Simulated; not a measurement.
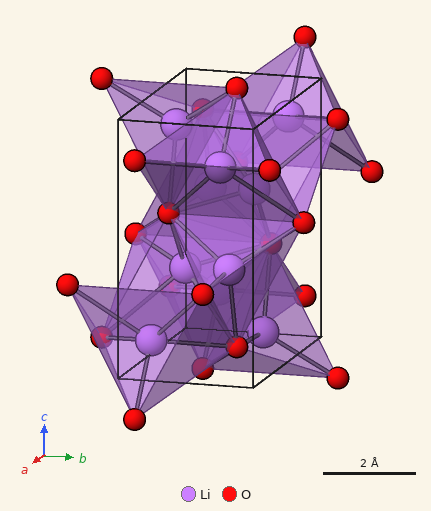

We look at a polyhedral model of the crystal slightly off an axis. The box is the conventional unit cell; atoms on or close to its faces, edges and corners are drawn wherever they repeat. A few atoms beyond the faces are included.

Li2O, space group Pnma (No. 62), a = 5.054 Å, b = 3.090 Å, c = 5.812 Å, α = 90.00°, β = 90.00°, γ = 90.00°. The structure was taken from a structure listed in the Materials Project. Earlier steps of the study, as a rule a relaxation of our own, may have changed the cell and positions, so they can lie some per cent off the listed ones. The program was used for an electronic-structure calculation on it.

This one geometry was computed with an electronic-structure code (DFT, plane waves, PAW) at four levels of theory: PBE0, HSE06, r2SCAN and PBE. It was relaxed beforehand with r2SCAN.

### Which level gives the highest pressure at this volume, and what does that say about its equilibrium volume?

Highest: PBE (3.2 GPa), which points to the largest equilibrium volume. Lowest, with the smallest volume: PBE0 (-0.4 GPa), HSE06 (-0.5 GPa) and r2SCAN (0.0 GPa). Levels within 0.5 GPa of each other can't be told apart.

### How does the band gap change with the level of theory?

PBE: a gap of 5.78 eV, direct; r2SCAN: a gap of 6.58 eV, direct; HSE06: a gap of 7.49 eV, direct; PBE0: a gap of 8.24 eV, direct.

### Collect the results in a table.

| level | cutoff (eV) | k-mesh of the run's cell | gap (eV) | pressure (GPa) |
| --- | --- | --- | --- | --- |
| PBE0 | 420 | 4×6×4 | 8.24 | -0.4 |
| HSE06 | 420 | 4×6×4 | 7.49 | -0.5 |
| r2SCAN | 500 | 6×8×4 | 6.58 | 0.0 |
| PBE | 420 | 6×8×4 | 5.78 | 3.2 |

Gaps are taken on the k-mesh, the band path or extra points of each run.

Wall times with 12 atoms in the input: PBE band structure, 19 s; r2SCAN single point, 26 s; PBE0 single point, 62 s; HSE06 single point, 2 min. They ran on one NVIDIA H100 GPU, with 2 threads of AMD EPYC 7R13 (Zen 3). The times give a sense of scale, and aren't a controlled comparison. The hosts were shared, and the program was a development build.
